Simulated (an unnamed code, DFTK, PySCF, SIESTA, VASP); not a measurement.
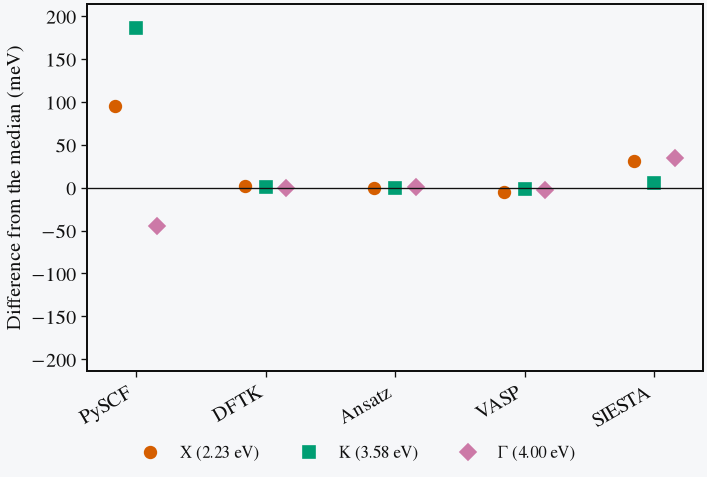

Lowest conduction level at each named k point, counted from the valence-band top at Γ, for rocksalt CaS, space group Fm-3m, 2 atoms in the primitive cell; cubic a = 5.686 Å. Five programs ran PBEsol (no spin polarisation, no spin-orbit coupling) on the same cell and 8×8×8 k mesh. The plot shows each result less the median of the plane-wave runs, which the legend gives.

Q: How well do the programs agree?

A: The plane-wave programs (unnamed code, VASP and DFTK) agree within 8 meV at these points. PySCF departs by up to +186 meV (at K) and SIESTA departs by up to +35 meV (at Γ). At a point that isn't plotted the departure is larger: +266 meV for PySCF at L.

```
program         kind  valence electrons  X (eV)  K (eV)  Γ (eV)
  PySCF  local basis                 16   2.323   3.763   3.957
   DFTK  plane waves                 16   2.230   3.578   4.002
 unnamed  plane waves                 16   2.228   3.577   4.003
   VASP  plane waves                 16   2.223   3.576   3.999
 SIESTA  local basis                 16   2.259   3.583   4.037
```

Settings. DZVP-MOLOPT-SR/GTH-PBE (potentials made for PBE), 8×8×8 k mesh in the self-consistent step, Fermi-Dirac smearing of 0.05 eV (PySCF 2.14.0). dojo.nc.sr.pbesol.v0_4_1.standard.upf (PBEsol), 1034 eV cutoff, Fermi-Dirac smearing of 0.05 eV (DFTK). Unnamed-code PAW, 420 eV cutoff, Fermi-Dirac smearing of 0.05 eV (unnamed code). VASP PAW PBE potentials, release 64 (Ca_sv, S), 520 eV cutoff, Fermi-Dirac smearing of 0.05 eV (VASP). PseudoDojo 0.4 standard (PBEsol files), Fermi-Dirac smearing of 0.05 eV (SIESTA).

LDA, GGA and most meta-GGA functionals understate gaps. The unnamed code and VASP: the PAW data sets were made with another functional. PySCF and SIESTA: the basis of atomic orbitals isn't converged, which shifts gaps and empty levels. PySCF: the potentials were made for another functional.

Time and hardware:

|  | unnamed code | VASP | DFTK | PySCF | SIESTA |
| --- | --- | --- | --- | --- | --- |
| wall time | 1.3 s | – | – | – | – |
| run on | 1 thread | 1 core | 1 thread | 4 threads | 1 thread |
| processor | Intel Xeon at 2.3 GHz | Intel Xeon Platinum 8488C (Sapphire Rapids) | Intel Xeon 6975P-C (Granite Rapids) | Arm Neoverse V1 | Arm Neoverse V2 |
| launch command | `dft run input.yaml --threads 1 --pin off --max-ram 3584MiB --backend cpu --events-out ev --progress --plain --runs-dir out` | `mpirun -np 1 vasp_std > vasp.out` | `julia --threads=1 run.jl` | `OMP_NUM_THREADS=4 python -u run.py > log` | `siesta CaS.fdf > CaS.out 2>&1` |

Timed once on a shared host, so it is rough. A run may also have computed things that aren't shown. The unnamed code was a development build.
